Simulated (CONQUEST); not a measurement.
# Energy of TiO2 along an even scaling of the cell

System: TiO2 (6 atoms in the cell).
Method: Kohn-Sham DFT of a periodic cell, PBE, PseudoDojo NC PBE, no spin polarisation (CONQUEST 1.3).

The 7 runs differ only in the geometry, by an even scaling of the cell at fixed fractional positions. The structure derives from a Materials Project entry.

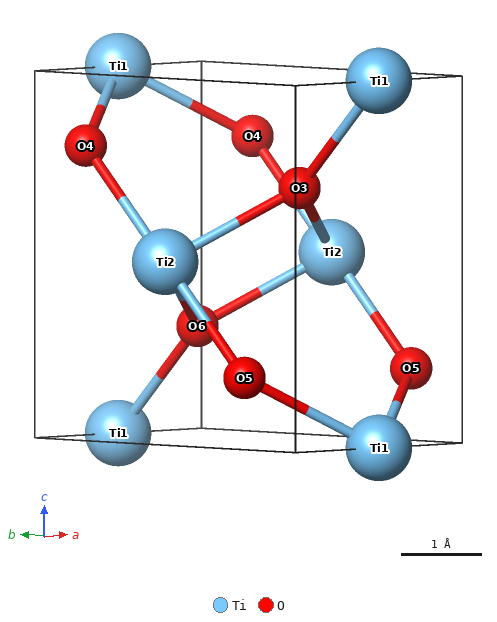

Figure 1. The structure of run 4 (ball-and-stick view of the cell of the calculation, seen at an oblique angle; atoms are numbered from 1 in the order of the input).

**Input of run 4**
```
IO.Title TiO2
IO.Coordinates coords.dat
IO.FractionalAtomicCoords T
IO.Iprint 2
IO.Iprint_init 1
General.NumberOfSpecies 2
General.PseudopotentialType hamann
AtomMove.TypeOfRun static
AtomMove.FullStress T
Grid.PointsAlongX 32
Grid.PointsAlongY 48
Grid.PointsAlongZ 48
DM.SolutionMethod diagon
Diag.MPMesh T
Diag.GammaCentred T
Diag.MPMeshX 9
Diag.MPMeshY 6
Diag.MPMeshZ 6
Diag.kT 0.00183747
minE.SCTolerance 1e-6
SC.MaxIters 100
IO.AtomChargeOutput T
%block ChemicalSpeciesLabel
1 47.880 Ti
2 16.000 O
%endblock
```

Command:
```bash
Conquest
```

Lattice vectors (Å) and fractional positions of run 4:
```
   2.959214    0.000000    0.000000
   0.000000    4.599837    0.000000
   0.000000    0.000000    4.599837
Ti  0.500000  0.000000  0.000000
Ti  0.000000  0.500000  0.500000
O   0.500000  0.304321  0.695679
O   0.000000  0.804321  0.804321
O   0.000000  0.195679  0.195679
O   0.500000  0.695679  0.304321
```

Run 3 has the same physical settings and fractional positions; its lattice vectors (Å) are:
```
   2.939352    0.000000    0.000000
   0.000000    4.568965    0.000000
   0.000000    0.000000    4.568965
```

**Results, with one run withheld**

```csv
run,volume per atom (Å³),"free energy per atom, from the lowest run given (meV)",pressure (GPa),gap on the mesh (eV)
1,9.809,70.73,25.43,1.74
2,10.018,41.88,18.91,1.69
3,10.227,?,?,?
4,10.435,7.80,7.51,1.60
5,10.644,0.77,2.99,1.56
6,10.853,0.00,−1.54,1.52
7,11.062,4.81,−5.31,1.48
```

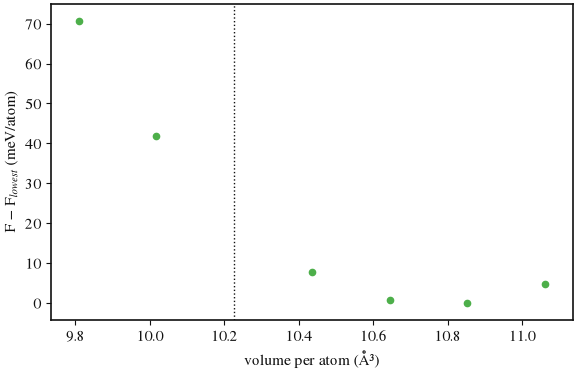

Figure 2. Free energy per atom of the runs given; the dotted line marks run 3.

Estimate the energy of run 3 from the others.

A cubic polynomial in V^(−2/3) (the Birch–Murnaghan form), fitted to the 6 runs given, misses them by at most 0.10 meV per atom. With x = V^(−2/3) − 0.20915 Å⁻², it reads F = 6.7781 + 3401.1 x + 4.0402e+05 x² − 3.7136e+05 x³ (meV per atom). At run 3 it gives 21.16 meV per atom, and the run itself gives 21.12. The slope of the fit gives a pressure −dF/dV of 13.06 GPa there, and the run prints 12.91 GPa. The two needn't agree exactly: the fit is approximate, and the printed stress carries an error of its own. The fit has its minimum at 10.777 Å³ per atom, where V d²F/dV² gives 227 GPa. Cell shape and fractional positions are held, so this is the stiffness under even scaling; the relaxed bulk modulus wasn't computed. The gap on the mesh goes, without turning, from 1.74 eV in run 1 to 1.48 eV in run 7; run 3 has 1.65 eV. These are gaps of this functional on this mesh, which can miss the band edges; they aren't the measured gap.

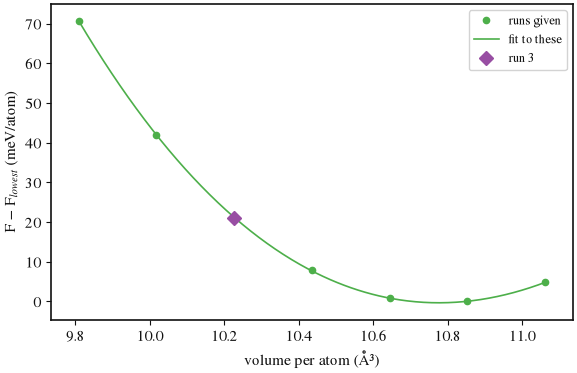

Figure 3. The fit and the withheld run.

**Some lines of the output (run 3)**
```
[...]
      Using Fermi-Dirac smearing
          DFT Total Energy                 :      -184.361777387806882 Ha
          Free Energy (E-TS)               :      -185.522226704231514 Ha
          DFT Total Energy                 :      -181.131561032401123 Ha
          DFT Total Energy                 :      -184.926231888267353 Ha
          DFT Total Energy                 :      -185.074829275575723 Ha
          DFT Total Energy                 :      -185.109826145500278 Ha
          DFT Total Energy                 :      -185.110928508673993 Ha
          DFT Total Energy                 :      -185.111864840390837 Ha
          DFT Total Energy                 :      -185.111867614443696 Ha
          DFT Total Energy                 :      -185.111869639110751 Ha
      |* DFT total energy        =      -185.111869639110751 Ha
    force: Average pressure:     12.90706734 GPa
```

Notes: Points of doubt noted for this run: small atomic basis. With a small basis of atomic orbitals these values can differ much from converged plane-wave results.

Cost: 7 timed runs behind this (PBE equation of state) needed 74 to 87 s of wall time each (median 80 s), on one thread of Intel Xeon 6975P-C (Granite Rapids). The hosts were shared with other jobs.
